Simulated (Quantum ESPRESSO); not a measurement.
# Electronic-structure run, with input and output: AlPt (part 2 of 2)

Continued. System: AlPt (Pm-3m, 2 atoms in the cell). Method: Kohn-Sham DFT of a periodic cell, PBEsol, PseudoDojo 0.4.1 SR PBEsol standard, no spin polarisation (Quantum ESPRESSO 7.5); cutoff 1142.88 eV, 9×9×9 k-mesh, fermi-dirac of 0.05 eV. The structure derives from a Materials Project entry.

Geometry of the input (Å; fractional positions):
```
3.0915  0.0000  0.0000
0.0000  3.0915  0.0000
0.0000  0.0000  3.0915
Pt 0.5000  0.5000  0.5000
Al 0.0000  0.0000  0.0000
```

### The program's output, continued
```
     total energy              =    -265.88945005 Ry
     estimated scf accuracy    <          1.8E-09 Ry

     iteration #  8     ecut=    84.00 Ry     beta= 0.50
     Davidson diagonalization with overlap
     ethr =  8.67E-12,  avg # of iterations =  3.5

     End of self-consistent calculation

          k = 0.0000 0.0000 0.0000 (  2553 PWs)   bands (ev):

   -82.1589 -36.2600 -36.2600 -36.2600   5.3084  11.2852  11.2852  14.2492
    14.2492  14.2492  20.7220  20.7220  20.7220  25.9079  25.9079  26.4113
    34.5712

          k = 0.0000 0.0000 0.1111 (  2581 PWs)   bands (ev):

   -82.1586 -36.2689 -36.2592 -36.2592   5.5339  11.3474  11.3612  14.0363
    14.0363  14.2714  19.5188  21.1249  21.1249  25.4968  26.2046  27.7738
    33.4730

          k = 0.0000 0.0000 0.2222 (  2589 PWs)   bands (ev):

   -82.1580 -36.2914 -36.2575 -36.2575   6.1887  11.4510  11.5118  13.5684
    13.5684  14.3282  17.6326  22.1621  22.1621  24.5688  26.4722  30.7194
    31.3774

          k = 0.0000 0.0000 0.3333 (  2605 PWs)   bands (ev):

   -82.1573 -36.3170 -36.2554 -36.2554   7.2045  11.1262  11.7118  13.1206
    13.1206  14.3940  16.3713  23.5532  23.5532  23.6418  26.8719  29.2768
    29.2768

          k = 0.0000 0.0000 0.4444 (  2593 PWs)   bands (ev):

   -82.1568 -36.3336 -36.2541 -36.2541   8.4017  10.1783  11.8511  12.8617
    12.8617  14.4377  15.9807  23.0843  25.0374  25.0374  27.4198  27.4504
    27.4504

          k = 0.0000 0.1111 0.1111 (  2594 PWs)   bands (ev):

   -82.1584 -36.2683 -36.2680 -36.2585   5.7571  11.4086  11.4471  13.7969
    14.0121  14.1146  19.8611  19.9019  21.5190  25.5240  27.0674  28.2312
    32.3034

          k = 0.0000 0.1111 0.2222 (  2598 PWs)   bands (ev):

   -82.1578 -36.2906 -36.2663 -36.2567   6.4041  11.5000  11.6210  13.3152
    13.5934  14.1405  17.9536  20.7681  22.5370  24.8837  27.6412  30.2186
    30.7940

          k = 0.0000 0.1111 0.3333 (  2600 PWs)   bands (ev):

   -82.1570 -36.3161 -36.2642 -36.2547   7.4059  11.1395  11.8114  13.0194
    13.1552  14.2119  16.5593  21.8680  23.9071  24.1159  28.0062  28.2824
    29.1837

          k = 0.0000 0.1111 0.4444 (  2596 PWs)   bands (ev):

   -82.1566 -36.3327 -36.2628 -36.2534   8.6065  10.1548  11.9621  12.8998
    12.9149  14.2604  16.0083  22.7641  23.8079  25.4300  26.3122  27.3547
    28.9773

          k = 0.0000 0.2222 0.2222 (  2610 PWs)   bands (ev):

   -82.1571 -36.2891 -36.2882 -36.2550   7.0222  11.4811  11.9298  12.8804
    13.5914  13.7854  18.3873  19.0802  23.4948  24.6203  28.5584  29.6287
    30.3895

          k = 0.0000 0.2222 0.3333 (  2612 PWs)   bands (ev):

   -82.1564 -36.3140 -36.2864 -36.2529   7.9599  11.0583  12.1680  12.8810
    13.2431  13.7977  16.9590  19.8842  23.7566  24.7253  27.0796  28.9934
    30.4769

          k = 0.0000 0.2222 0.4444 (  2592 PWs)   bands (ev):

   -82.1560 -36.3304 -36.2849 -36.2516   9.0772  10.1818  12.2990  12.9990
    13.0879  13.8524  16.0650  21.0587  22.5562  25.9446  26.1196  27.6957
    30.9438

          k = 0.0000 0.3333 0.3333 (  2606 PWs)   bands (ev):

   -82.1557 -36.3119 -36.3112 -36.2509   8.7026  10.8352  12.6977  12.9127
    13.3030  13.4298  16.9015  18.8007  22.5523  25.4312  27.0403  29.0282
    30.4062

          k = 0.0000 0.3333 0.4444 (  2596 PWs)   bands (ev):

   -82.1552 -36.3279 -36.3099 -36.2495   9.3114  10.6167  12.8601  13.1164
    13.3476  13.4433  16.0432  19.1984  21.3109  25.6761  27.0282  29.3350
    30.0478

          k = 0.0000 0.4444 0.4444 (  2602 PWs)   bands (ev):

   -82.1548 -36.3262 -36.3261 -36.2482   9.2867  11.1533  13.1891  13.2073
    13.5489  13.5615  15.7084  18.1271  20.4666  25.3768  28.2143  29.1642
    30.7272

          k = 0.1111 0.1111 0.1111 (  2593 PWs)   bands (ev):

   -82.1581 -36.2678 -36.2672 -36.2672   5.9778  11.5060  11.5060  13.7274
    13.8809  13.8809  20.1386  20.2809  20.2809  26.7116  26.7116  28.7887
    31.8260

          k = 0.1111 0.1111 0.2222 (  2600 PWs)   bands (ev):

   -82.1575 -36.2899 -36.2657 -36.2654   6.6164  11.6245  11.6647  13.3229
    13.3700  13.9267  18.2779  20.9873  21.1955  25.8992  27.8720  29.6344
    30.8851

          k = 0.1111 0.1111 0.3333 (  2600 PWs)   bands (ev):

   -82.1568 -36.3153 -36.2636 -36.2633   7.6024  11.2037  11.8738  12.8665
    13.2349  14.0096  16.7749  22.0622  22.2198  25.1605  27.0626  29.0630
    29.4637

          k = 0.1111 0.1111 0.4444 (  2596 PWs)   bands (ev):

   -82.1563 -36.3318 -36.2622 -36.2620   8.7993  10.1838  12.0626  12.5290
    13.3654  14.0655  16.0532  22.8461  23.3488  24.9410  25.1743  28.3481
    29.2447

          k = 0.1111 0.2222 0.2222 (  2602 PWs)   bands (ev):

   -82.1569 -36.2883 -36.2874 -36.2637   7.2235  11.6428  11.9437  12.9276
    13.3514  13.5537  18.7928  19.3078  21.8852  25.8371  28.2774  28.9980
    29.9461

          k = 0.1111 0.2222 0.3333 (  2606 PWs)   bands (ev):

   -82.1562 -36.3131 -36.2856 -36.2616   8.1390  11.2140  12.1159  12.7428
    13.3259  13.5984  17.2495  20.1400  22.8102  24.5317  26.9801  28.9860
    30.2607

          k = 0.1111 0.2222 0.4444 (  2591 PWs)   bands (ev):

   -82.1557 -36.3296 -36.2841 -36.2603   9.2189  10.3333  12.2311  12.4803
    13.6391  13.8163  16.1590  21.3341  22.7412  23.8985  25.8935  28.3464
    30.4773

          k = 0.1111 0.3333 0.3333 (  2596 PWs)   bands (ev):

   -82.1555 -36.3110 -36.3104 -36.2595   8.8485  11.0223  12.3534  12.7552
    13.4109  13.5642  17.2914  18.9606  22.6907  23.6908  27.6092  28.9099
    28.9808

          k = 0.1111 0.3333 0.4444 (  2587 PWs)   bands (ev):

   -82.1550 -36.3270 -36.3091 -36.2582   9.4160  10.8346  12.2823  12.6853
    13.5691  14.1879  16.2248  19.4474  21.2560  24.2255  27.1217  28.0625
    30.4901

          k = 0.1111 0.4444 0.4444 (  2589 PWs)   bands (ev):

   -82.1545 -36.3254 -36.3253 -36.2568   9.3974  11.4150  12.3413  12.4409
    14.4050  14.4275  15.8968  18.2409  20.2631  24.4657  27.6780  28.0426
    30.7210

          k = 0.2222 0.2222 0.2222 (  2599 PWs)   bands (ev):

   -82.1563 -36.2867 -36.2855 -36.2855   7.7904  11.9437  11.9437  12.8874
    13.1222  13.1222  19.7707  19.7707  19.8931  26.3300  27.3270  27.3270
    31.0563

          k = 0.2222 0.2222 0.3333 (  2590 PWs)   bands (ev):

   -82.1556 -36.3110 -36.2840 -36.2833   8.6161  11.5339  11.8424  12.8583
    13.0828  13.5524  17.9093  20.5922  21.0021  24.5729  25.5263  28.1456
    31.0714

          k = 0.2222 0.2222 0.4444 (  2586 PWs)   bands (ev):

   -82.1551 -36.3274 -36.2825 -36.2819   9.5066  10.7548  11.7105  12.7980
    13.2344  14.4807  16.4078  21.4748  22.3342  23.0206  23.9097  28.3125
    31.1293

          k = 0.2222 0.3333 0.3333 (  2580 PWs)   bands (ev):

   -82.1548 -36.3089 -36.3084 -36.2814   9.2198  11.3481  11.7583  12.7763
    13.5973  13.7286  18.2565  19.2678  21.5172  23.0512  25.6508  26.8041
    31.2925

          k = 0.2222 0.3333 0.4444 (  2584 PWs)   bands (ev):

   -82.1544 -36.3249 -36.3071 -36.2800   9.6829  11.1608  11.5077  12.7756
    13.7547  14.9584  16.7389  19.8979  21.0083  22.9297  24.6219  26.9837
    30.6952

          k = 0.2222 0.4444 0.4444 (  2579 PWs)   bands (ev):

   -82.1539 -36.3233 -36.3232 -36.2786   9.6999  11.3523  11.4856  12.6394
    14.9799  15.4050  16.6659  18.5545  19.6261  23.3927  25.6458  26.1738
    28.8119

          k = 0.3333 0.3333 0.3333 (  2566 PWs)   bands (ev):

   -82.1541 -36.3068 -36.3061 -36.3061   9.6586  11.2558  11.2558  13.7031
    13.8495  13.8495  19.3960  19.5046  19.5046  22.9455  24.8329  24.8329
    29.9657

          k = 0.3333 0.3333 0.4444 (  2584 PWs)   bands (ev):

   -82.1537 -36.3225 -36.3050 -36.3046   9.9735  10.9789  11.0592  13.8929
    13.9174  15.4704  17.4582  19.3457  20.7822  22.3932  23.2023  25.4040
    28.2136

          k = 0.3333 0.4444 0.4444 (  2576 PWs)   bands (ev):

   -82.1532 -36.3209 -36.3209 -36.3033  10.0933  10.8268  10.8730  13.9974
    15.1702  16.2379  17.8449  18.4276  19.2726  22.8173  23.5909  24.3876
    26.0571

          k = 0.4444 0.4444 0.4444 (  2554 PWs)   bands (ev):

   -82.1528 -36.3194 -36.3193 -36.3193  10.3686  10.5549  10.5549  15.2344
    15.2344  17.2362  17.8155  18.8698  18.8698  22.1511  23.0810  23.0810
    24.0233

     the Fermi energy is    16.8237 ev

!    total energy              =    -265.88945006 Ry
     estimated scf accuracy    <          1.1E-10 Ry
     smearing contrib. (-TS)   =      -0.00051434 Ry
     internal energy E=F+TS    =    -265.88893572 Ry

     The total energy is F=E-TS. E is the sum of the following terms:
     one-electron contribution =     -99.68784304 Ry
     hartree contribution      =      59.91856769 Ry
     xc contribution           =     -49.57084032 Ry
     ewald contribution        =    -176.54882005 Ry

     convergence has been achieved in   8 iterations

     Forces acting on atoms (cartesian axes, Ry/au):

     atom    1 type  1   force =     0.00000000    0.00000000    0.00000000
     atom    2 type  2   force =     0.00000000    0.00000000    0.00000000

     Total force =     0.000000     Total SCF correction =     0.000000

     Computing stress (Cartesian axis) and pressure

          total   stress  (Ry/bohr**3)                   (kbar)     P=      -59.44
  -0.00040405   0.00000000   0.00000000          -59.44        0.00        0.00
   0.00000000  -0.00040405   0.00000000            0.00      -59.44        0.00
   0.00000000   0.00000000  -0.00040405            0.00        0.00      -59.44

=------------------------------------------------------------------------------=
   JOB DONE.
=------------------------------------------------------------------------------=
```

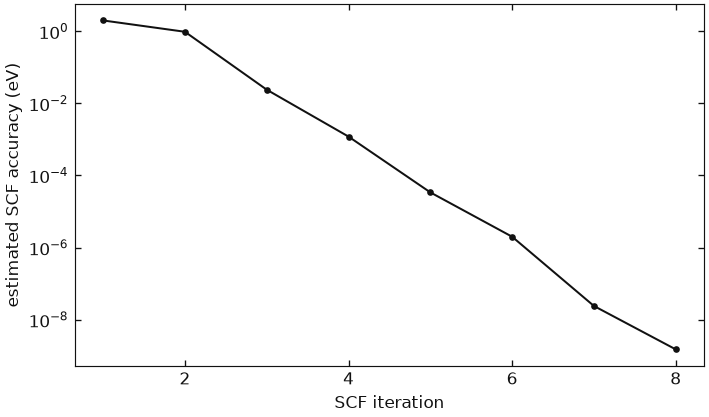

**Figure 1.** Convergence of the self-consistent field: estimated SCF accuracy against the iteration. The field takes 8 iterations in all.

### Summary

| quantity | value |
| --- | --- |
| outcome | converged |
| space group (tolerance 0.01 Å) | Pm-3m (221) |
| electrons treated | 21 |
| free energy | −3617.6103 eV |
| Fermi energy | 16.824 eV |
| gap on the k-point mesh | none (metallic) |
| pressure | −5.94 GPa |
| largest force (length of the vector) | under 0.001 eV/Å |
| wall time | 12 s (CPU time 23 s) |
| peak memory | 0.18 GiB |

Spin–orbit coupling is left out, which matters for Pt. The cell is under a tension of 5.9 GPa at this level, so it is not at its volume of zero pressure.

Hardware: 2 MPI ranks of AMD EPYC 9R45 (Zen 5). The host was shared with other jobs.
